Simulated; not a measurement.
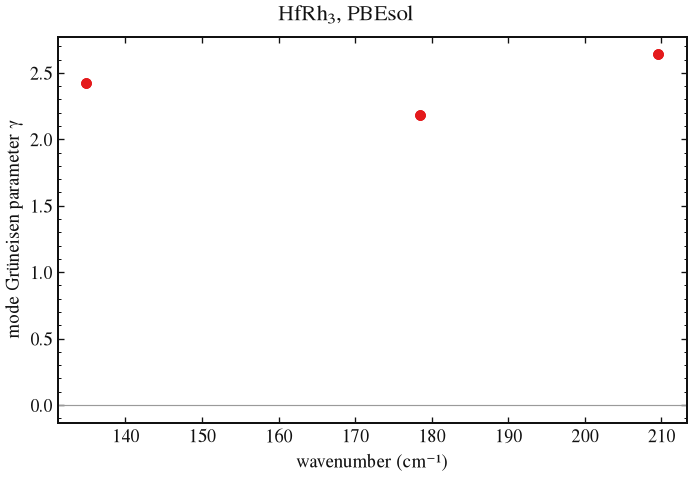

The picture above shows the mode Grüneisen parameters against frequency for HfRh₃, space group Pm-3m (No. 221).

Starting cell:
```
CELL_PARAMETERS angstrom
3.89747 0.00000 0.00000
0.00000 3.89747 0.00000
0.00000 0.00000 3.89747
ATOMIC_POSITIONS crystal
Hf 0.00000 0.00000 0.00000
Rh 0.00000 0.50000 0.50000
Rh 0.50000 0.00000 0.50000
Rh 0.50000 0.50000 0.00000
```

Computed with an electronic-structure code: mode Grüneisen parameters, minus d ln(frequency) over d ln(volume), from cells at 0.98 and 1.02 times the rest volume with shape and atoms relaxed, modes matched by rank; plane waves with PAW datasets, Γ-centred k mesh. Level: PBEsol, no spin polarisation.

wave cutoff 420 eV; k mesh 12×12×12; occupations Fermi–Dirac; smearing width 0.15 eV; phonon method linear response; q mesh 1×1×1.

**What range do the mode Grüneisen parameters cover, and does any mode soften under pressure?**

They run from 2.18 to 2.64; none is negative, so every mode shown stiffens under compression.

Keep in mind: metal sensitive to the k mesh.

The computed values:

```
     at  frequency (cm⁻¹)     γ
(0 0 0)             134.9  2.42
(0 0 0)             134.9  2.42
(0 0 0)             134.9  2.42
(0 0 0)             178.4  2.18
(0 0 0)             178.4  2.18
(0 0 0)             178.4  2.18
(0 0 0)             209.6  2.64
(0 0 0)             209.6  2.64
(0 0 0)             209.6  2.64
```

Wall-clock times: PBEsol single point (2 runs, 4 atoms), 12 to 13 s each; PBEsol cell relaxation (4 atoms), 57 s; PBEsol phonon run (3 runs), 14 to 16 min each. They ran on one thread of Arm Neoverse V1 or Arm Neoverse V2. Launch command: `dft run input.yaml --threads 1 --pin off --max-ram 3072MiB --backend cpu --events-out ev --progress --plain --runs-dir out`. Each time covers all that its run computed. The hosts were shared, and the program was a development build.
